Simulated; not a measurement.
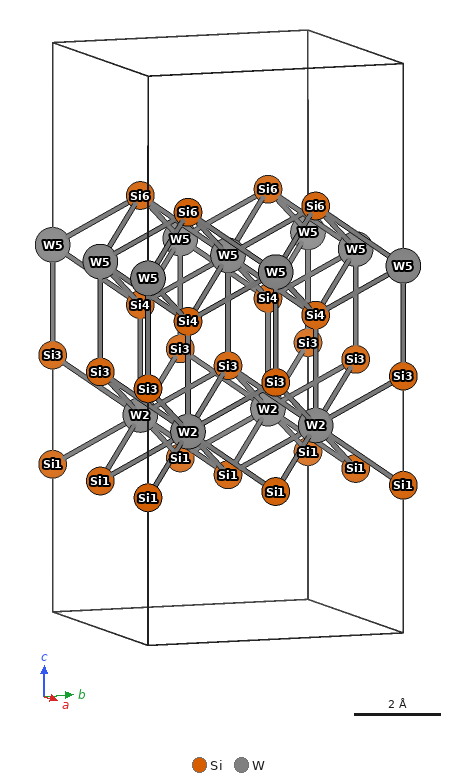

Fig. 1: The starting structure (ball-and-stick view of the 2 × 2 repeat of the cell, with the vacuum cut short, seen slightly off an axis; atoms are numbered from 1 in the order of the input). An atom can appear more than once, as a periodic image.

**Geometry relaxation of WSi₂ (part 1 of 2)**

WSi₂ (slab, 6 atoms in the cell), computed with DFT PBEsol, scalar-relativistic, plane waves, PAW, no spin polarisation.

The structure derives from an entry of the Crystallography Open Database. The input holds or restrains some coordinates. It belongs to a series of runs on one base structure; here: clean slab, lower half held. Figures and captions count atoms from 1; the log counts them from 0 in places.

Input file
```yaml
crystal:
  lattice:
    - [3.2024995635, 0.0, 0.0]
    - [0.0, 3.2024995635, 0.0]
    - [0.0, 0.0, 23.4948902206]
  atoms:
    - { symbol: Si, position: [0.0, 0.0, 0.3617807923] }
    - { symbol: W, position: [0.5, 0.5, 0.4168358263] }
    - { symbol: Si, position: [0.0, 0.0, 0.4718908603] }
    - { symbol: Si, position: [0.5, 0.5, 0.5281091397] }
    - { symbol: W, position: [0.0, 0.0, 0.5831641737] }
    - { symbol: Si, position: [0.5, 0.5, 0.6382192077] }
basis:
  ecutwfc: 420
kpoints:
  mp_grid: { grid: [9, 9, 1] }
hamiltonian:
  xc: pbesol
scf:
  occupations: { method: gaussian, width: 0.1 }
output:
  forces: true
  eigenvalues: true
  write_density: true
  write_potential: true
  elf: true
  volumetric_format: npy
relax:
  adjacent_minimum: "off"
  f_tol: 0.03
  max_steps: 70
  constraints: [{ sites: [0, 1, 2] }]
efield:
  axis: 3
  dipole_correction: true
  ramp_width: 0.04
```

Hardware: 2 threads of Intel Xeon (Granite Rapids), 16 GiB of memory available, shared host.

Launch command:
```bash
dft run input.yaml --threads 2 --pin off --max-ram 5120MiB --backend cpu --events-out ev --progress --plain --runs-dir out
```

Output
```
Engine: dft, x86_64-unknown-linux-gnu
Pseudopotentials: kind: paw
Pseudopotential: Si, paw, valence charge 4, recommended cutoff 420 eV (normal), Si.paw
Pseudopotential: W, paw, valence charge 14, recommended cutoff 420 eV (normal), W.paw
Functional definition: PBEsol
  exchange = pbesol_x
  correlation = pbesol_c
Crystal: 6 atoms, lattice volume = 240.964 Å³
Basis set: ecut = 420 eV, 4711 PW (Γ), exchange–correlation on 48×48×320 points (8 copies of the dense FFT grid, shifted against one another)
Bands: 28, of which v1, the nominal top of the filled ones, is band 22 counted from 1 (21 counted from 0)
Symmetry: 8 space group operations
k-points: 15 of 81
Non-local potential: Si, projectors of the file, l = 0: 2, l = 1: 2, l = 2: 2
Non-local potential: W, projectors of the file, l = 0: 3, l = 1: 2, l = 2: 2, l = 3: 1
PAW form: soft (Blöchl's): semilocal exchange-correlation on the pseudo side does not see the compensation charge
PAW frozen core: Si, regenerated for the run's functional, and the local potential with it (the file was generated under x = pbe(κ = 0.804, μ = 0.2195149727645171), c = pbe(β = 0.06672455060314922))
PAW frozen core: W, regenerated for the run's functional, and the local potential with it (the file was generated under x = pbe(κ = 0.804, μ = 0.2195149727645171), c = pbe(β = 0.06672455060314922))
PAW one-centre angular grid: Si, 110 points (default); XC on 64 Gauss nodes
PAW one-centre angular grid: W, 590 points (default); XC on 64 Gauss nodes
Initial density: superposition of atomic densities (neutral atoms: chi_scale 0, normalization atom), corrected by the library's trained network
Initial wavefunctions: pseudopotential atomic-orbital guess
Functional: x = pbesol(κ = 0.804, μ = 0.12345679012345678), c = pbesol(β = 0.046)
SCF iter   1: F=—  HF=-22998.269245 eV  |F-HF|=—  |Δ(HF+E_count)|=         —  Δρ=5.03e-3  dr2=5.70e-1  ethr=1.77e-3  p=0.000 e·Å  D=2.10e-14 V/Å  ΔV_dip=-0.00 eV  dr2_dipole=3.80e-10  V_vac-E_F(+/−)=5.19/5.19 eV  ⟨swp⟩=10.6  Hψ=2740  notcnv=0
efield: sawtooth ramp at fractional position 0.9800 (placed from the atoms, in the widest stretch of the axis that holds none; the zero of the levels goes with the place), width 0.0400; the density the first Hamiltonian is built on has a dipole p = 0.000 e·Å; the dipole correction subtracts the counter field D = 2.10e-14 V/Å, which shifts the + side's vacuum level by -0.00 eV against the − side's; the planar-averaged density in the ramp window peaks in size at 2.4e-5 e/Å³
preconditioner: auto → LDOS  [metal: Δε(μ)=0.040 eV  Ē_g=6.623 eV  σ=0.100 eV  W_gap=0.22  n_scr=34 (ndim 8)  ℏωp=12.7 eV  f_vac=0.563  D(μ)=5.36/eV (n_scr^D=26)  β→1.0]
SCF iter   2: F=—  HF=-22998.235723 eV  |F-HF|=—  |Δ(HF+E_count)|=   3.35e-2  Δρ=1.62e-3  dr2=1.77e-2  ethr=1.30e-3  p=0.000 e·Å  D=1.35e-6 V/Å  ΔV_dip=-0.00 eV  dr2_dipole=7.85e-9  V_vac-E_F(+/−)=4.75/4.75 eV  ⟨swp⟩=1.9  Hψ=591  notcnv=0  defer=9
SCF iter   3: F=—  HF=-22998.236484 eV  |F-HF|=—  |Δ(HF+E_count)|=   7.61e-4  Δρ=8.49e-4  dr2=5.77e-3  ethr=4.02e-5  p=-0.000 e·Å  D=-5.21e-6 V/Å  ΔV_dip=0.00 eV  dr2_dipole=5.05e-9  V_vac-E_F(+/−)=4.66/4.66 eV  ⟨swp⟩=2.4  Hψ=670  notcnv=0  defer=10
SCF iter   4: F=—  HF=-22998.235581 eV  |F-HF|=—  |Δ(HF+E_count)|=   9.02e-4  Δρ=2.10e-4  dr2=4.38e-4  ethr=1.31e-5  p=-0.000 e·Å  D=-2.46e-6 V/Å  ΔV_dip=0.00 eV  dr2_dipole=1.26e-9  V_vac-E_F(+/−)=4.65/4.65 eV  ⟨swp⟩=2.7  Hψ=727  notcnv=0  defer=10
SCF iter   5: F=—  HF=-22998.235510 eV  |F-HF|=—  |Δ(HF+E_count)|=   7.11e-5  Δρ=8.42e-5  dr2=3.08e-5  ethr=9.95e-7  p=-0.000 e·Å  D=-8.53e-7 V/Å  ΔV_dip=0.00 eV  dr2_dipole=8.24e-11  V_vac-E_F(+/−)=4.64/4.64 eV  ⟨swp⟩=2.5  Hψ=698  notcnv=0  defer=9
SCF iter   6: F=-22998.235511 eV  HF=-22998.235511 eV  |F-HF|=5.23e-8  |Δ(HF+E_count)|=   6.16e-7  Δρ=2.80e-5  dr2=4.25e-6  ethr=5.11e-8  p=-0.000 e·Å  D=-4.86e-7 V/Å  ΔV_dip=0.00 eV  dr2_dipole=4.38e-14  V_vac-E_F(+/−)=4.63/4.63 eV  ⟨swp⟩=23.3  Hψ=5052  notcnv=0
SCF 1 converged in 6 iterations: F = -22998.235511 eV  dr2 = 4.25e-6
  Residual-converged pass: ⟨swp⟩=1.0  Hψ=480  notcnv=0  max |occ|·‖R‖ = 7.1e-9 eV (tolerance 1.0e-8 eV)  dr2=4.25e-6  dr2_onsite=2.04e-8  max |Δocc| = 2.3e-10
  greatest PAW one-centre occupation: 1.000 electrons in one spin orbital (limit 2), on the W atom at site 1 (counted from 0), in its partial waves of l = 0
relax step   1: F+E_penalty+E_count = -22998.23551086 eV  Δ(F+E_penalty+E_count) = +0.000e0 eV  max|allowed force component| = 3.573e-1 eV/Å  Δτ_max = 0.0000 Å  (6 SCF iters, dr2 threshold 2.25e-5 eV, accepted)
Initial density: handed on by an earlier stage of this run
Initial wavefunctions: those handed on with the density
iter 1 solved again at ethr=6.02e-4 eV; its pass at ethr=3.10e-3 eV (dr2=2.65e-1 eV) is discarded
SCF iter   1: F=—  HF=-22998.281481 eV  |F-HF|=—  |Δ(HF+E_count)|=         —  Δρ=3.98e-3  dr2=2.62e-1  ethr=6.02e-4  p=-0.000 e·Å  D=-8.15e-7 V/Å  ΔV_dip=0.00 eV  dr2_dipole=2.86e-2  V_vac-E_F(+/−)=4.66/4.66 eV  ⟨swp⟩=2.0  Hψ=1711  notcnv=0  defer=15
efield: sawtooth ramp at fractional position 0.9800 (handed on by an earlier solve), width 0.0400; the density the first Hamiltonian is built on has a dipole p = -0.000 e·Å; the dipole correction subtracts the counter field D = -8.15e-7 V/Å, which shifts the + side's vacuum level by +0.00 eV against the − side's; the planar-averaged density in the ramp window peaks in size at 2.4e-6 e/Å³
preconditioner: auto → LDOS  [metal: Δε(μ)=0.030 eV  Ē_g=6.691 eV  σ=0.100 eV  W_gap=0.17  n_scr=34 (ndim 8)  ℏωp=12.7 eV  f_vac=0.567  D(μ)=4.67/eV (n_scr^D=12)  β→1.0]
SCF iter   2: F=—  HF=-22998.262554 eV  |F-HF|=—  |Δ(HF+E_count)|=   1.89e-2  Δρ=1.56e-3  dr2=1.72e-2  ethr=5.95e-4  p=0.001 e·Å  D=1.04e-3 V/Å  ΔV_dip=-0.02 eV  dr2_dipole=2.77e-4  V_vac-E_F(+/−)=4.61/4.63 eV  ⟨swp⟩=2.1  Hψ=604  notcnv=0  defer=15
SCF iter   3: F=—  HF=-22998.260075 eV  |F-HF|=—  |Δ(HF+E_count)|=   2.48e-3  Δρ=7.33e-4  dr2=6.10e-3  ethr=3.91e-5  p=0.001 e·Å  D=1.10e-3 V/Å  ΔV_dip=-0.03 eV  dr2_dipole=1.08e-4  V_vac-E_F(+/−)=4.59/4.62 eV  ⟨swp⟩=3.5  Hψ=920  notcnv=0  defer=15
SCF iter   4: F=—  HF=-22998.259125 eV  |F-HF|=—  |Δ(HF+E_count)|=   9.50e-4  Δρ=2.38e-4  dr2=7.97e-4  ethr=1.39e-5  p=0.001 e·Å  D=9.05e-4 V/Å  ΔV_dip=-0.02 eV  dr2_dipole=5.67e-7  V_vac-E_F(+/−)=4.60/4.62 eV  ⟨swp⟩=2.3  Hψ=596  notcnv=0  defer=15
SCF iter   5: F=—  HF=-22998.259054 eV  |F-HF|=—  |Δ(HF+E_count)|=   7.06e-5  Δρ=4.52e-5  dr2=2.27e-5  ethr=1.81e-6  p=0.001 e·Å  D=7.96e-4 V/Å  ΔV_dip=-0.02 eV  dr2_dipole=7.89e-8  V_vac-E_F(+/−)=4.60/4.62 eV  ⟨swp⟩=2.3  Hψ=604  notcnv=0  defer=15
SCF iter   6: F=-22998.259053 eV  HF=-22998.259055 eV  |F-HF|=1.27e-6  |Δ(HF+E_count)|=   3.08e-7  Δρ=1.31e-5  dr2=1.88e-6  ethr=1.81e-8  p=0.001 e·Å  D=6.85e-4 V/Å  ΔV_dip=-0.02 eV  dr2_dipole=1.09e-8  V_vac-E_F(+/−)=4.60/4.62 eV  ⟨swp⟩=24.3  Hψ=4995  notcnv=0
SCF 2 converged in 6 iterations: F = -22998.259053 eV  dr2 = 1.88e-6
relax step   2: F+E_penalty+E_count = -22998.25905348 eV  Δ(F+E_penalty+E_count) = -2.354e-2 eV  max|allowed force component| = 2.525e-1 eV/Å  Δτ_max = 0.0886 Å  (6 SCF iters, dr2 threshold 7.98e-6 eV, accepted)
SCF iter   1: F=—  HF=-22998.261825 eV  |F-HF|=—  |Δ(HF+E_count)|=         —  Δρ=5.81e-4  dr2=2.86e-3  ethr=5.34e-5  p=0.001 e·Å  D=6.85e-4 V/Å  ΔV_dip=-0.02 eV  dr2_dipole=2.88e-4  V_vac-E_F(+/−)=4.60/4.61 eV  ⟨swp⟩=2.0  Hψ=865  notcnv=0  defer=10
efield: sawtooth ramp at fractional position 0.9800 (handed on by an earlier solve), width 0.0400; the density the first Hamiltonian is built on has a dipole p = 0.001 e·Å; the dipole correction subtracts the counter field D = 6.85e-4 V/Å, which shifts the + side's vacuum level by -0.02 eV against the − side's; the planar-averaged density in the ramp window peaks in size at 2.4e-6 e/Å³
preconditioner: auto → LDOS  [metal: Δε(μ)=0.027 eV  Ē_g=6.670 eV  σ=0.100 eV  W_gap=0.15  n_scr=34 (ndim 8)  ℏωp=12.7 eV  f_vac=0.567  D(μ)=4.47/eV (n_scr^D=12)  β→1.0]
SCF iter   2: F=—  HF=-22998.261510 eV  |F-HF|=—  |Δ(HF+E_count)|=   3.15e-4  Δρ=3.65e-4  dr2=1.03e-3  ethr=6.49e-6  p=0.002 e·Å  D=1.59e-3 V/Å  ΔV_dip=-0.04 eV  dr2_dipole=6.79e-5  V_vac-E_F(+/−)=4.58/4.62 eV  ⟨swp⟩=3.5  Hψ=944  notcnv=0  defer=10
SCF iter   3: F=—  HF=-22998.261355 eV  |F-HF|=—  |Δ(HF+E_count)|=   1.55e-4  Δρ=7.64e-5  dr2=3.64e-5  ethr=2.34e-6  p=0.002 e·Å  D=1.39e-3 V/Å  ΔV_dip=-0.03 eV  dr2_dipole=8.30e-8  V_vac-E_F(+/−)=4.58/4.62 eV  ⟨swp⟩=2.1  Hψ=612  notcnv=0  defer=10
SCF iter   4: F=-22998.261348 eV  HF=-22998.261348 eV  |F-HF|=2.69e-7  |Δ(HF+E_count)|=   7.00e-6  Δρ=1.40e-5  dr2=9.33e-7  ethr=9.06e-9  p=0.002 e·Å  D=1.47e-3 V/Å  ΔV_dip=-0.03 eV  dr2_dipole=3.09e-7  V_vac-E_F(+/−)=4.58/4.62 eV  ⟨swp⟩=19.2  Hψ=5059  notcnv=0
SCF 3 converged in 4 iterations: F = -22998.261348 eV  dr2 = 9.33e-7
relax step   3: F+E_penalty+E_count = -22998.26134811 eV  Δ(F+E_penalty+E_count) = -2.295e-3 eV  max|allowed force component| = 7.237e-2 eV/Å  Δτ_max = 0.0106 Å  (4 SCF iters, dr2 threshold 3.98e-6 eV, accepted)
SCF iter   1: F=—  HF=-22998.261806 eV  |F-HF|=—  |Δ(HF+E_count)|=         —  Δρ=3.35e-4  dr2=1.44e-3  ethr=4.51e-5  p=0.002 e·Å  D=1.47e-3 V/Å  ΔV_dip=-0.03 eV  dr2_dipole=5.34e-4  V_vac-E_F(+/−)=4.58/4.62 eV  ⟨swp⟩=2.1  Hψ=798  notcnv=0  defer=2
efield: sawtooth ramp at fractional position 0.9800 (handed on by an earlier solve), width 0.0400; the density the first Hamiltonian is built on has a dipole p = 0.002 e·Å; the dipole correction subtracts the counter field D = 1.47e-3 V/Å, which shifts the + side's vacuum level by -0.03 eV against the − side's; the planar-averaged density in the ramp window peaks in size at 2.7e-6 e/Å³
preconditioner: auto → LDOS  [metal: Δε(μ)=0.050 eV  Ē_g=6.675 eV  σ=0.100 eV  W_gap=0.27  n_scr=34 (ndim 8)  ℏωp=12.7 eV  f_vac=0.568  D(μ)=4.51/eV (n_scr^D=12)  β→1.0]
SCF iter   2: F=—  HF=-22998.261726 eV  |F-HF|=—  |Δ(HF+E_count)|=   7.95e-5  Δρ=1.86e-4  dr2=3.32e-4  ethr=3.27e-6  p=0.003 e·Å  D=2.31e-3 V/Å  ΔV_dip=-0.05 eV  dr2_dipole=4.86e-5  V_vac-E_F(+/−)=4.56/4.62 eV  ⟨swp⟩=2.0  Hψ=712  notcnv=0  defer=2
SCF iter   3: F=—  HF=-22998.261700 eV  |F-HF|=—  |Δ(HF+E_count)|=   2.66e-5  Δρ=9.69e-5  dr2=7.83e-5  ethr=7.55e-7  p=0.003 e·Å  D=2.19e-3 V/Å  ΔV_dip=-0.05 eV  dr2_dipole=6.61e-6  V_vac-E_F(+/−)=4.57/4.62 eV  ⟨swp⟩=2.6  Hψ=748  notcnv=0  defer=2
SCF iter   4: F=—  HF=-22998.261704 eV  |F-HF|=—  |Δ(HF+E_count)|=   3.98e-6  Δρ=1.31e-5  dr2=1.21e-6  ethr=1.78e-7  p=0.003 e·Å  D=2.26e-3 V/Å  ΔV_dip=-0.05 eV  dr2_dipole=5.14e-8  V_vac-E_F(+/−)=4.56/4.62 eV  ⟨swp⟩=2.2  Hψ=680  notcnv=0  defer=2
SCF iter   5: F=—  HF=-22998.261704 eV  |F-HF|=—  |Δ(HF+E_count)|=   3.25e-7  Δρ=4.18e-6  dr2=1.53e-7  ethr=2.76e-9  p=0.003 e·Å  D=2.27e-3 V/Å  ΔV_dip=-0.05 eV  dr2_dipole=4.05e-9  V_vac-E_F(+/−)=4.56/4.62 eV  ⟨swp⟩=2.8  Hψ=761  notcnv=0  defer=2
SCF iter   6: F=-22998.261704 eV  HF=-22998.261704 eV  |F-HF|=1.42e-9  |Δ(HF+E_count)|=   7.56e-8  Δρ=1.28e-6  dr2=2.11e-8  ethr=2.27e-10  p=0.003 e·Å  D=2.28e-3 V/Å  ΔV_dip=-0.05 eV  dr2_dipole=1.82e-9  V_vac-E_F(+/−)=4.56/4.62 eV  ⟨swp⟩=18.3  Hψ=3967  notcnv=0
SCF 4 converged in 6 iterations: F = -22998.261704 eV  dr2 = 2.11e-8
relax step   4: F+E_penalty+E_count = -22998.26170400 eV  Δ(F+E_penalty+E_count) = -3.559e-4 eV  max|allowed force component| = 4.096e-3 eV/Å  Δτ_max = 0.0089 Å  (6 SCF iters, accepted)
```

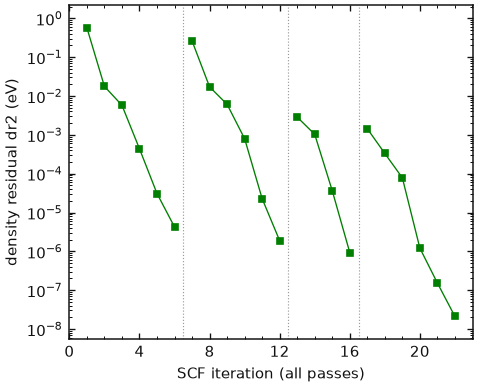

Fig. 2: Convergence of the self-consistent field: density residual dr2 against the SCF iteration. The dotted lines part the SCF passes of the relaxation: geometry steps, rejected trials and re-solves on a re-selected basis. The passes take 6, 6, 4 and 6 iterations.

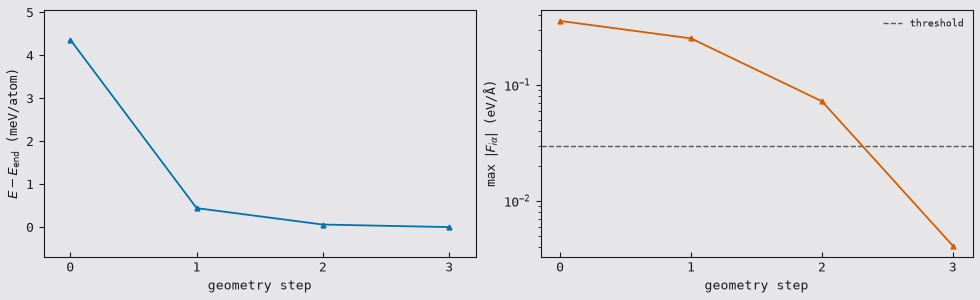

Fig. 3: Progress of the restrained relaxation, step by step (the first geometry is step 0 here and step 1 in the log).
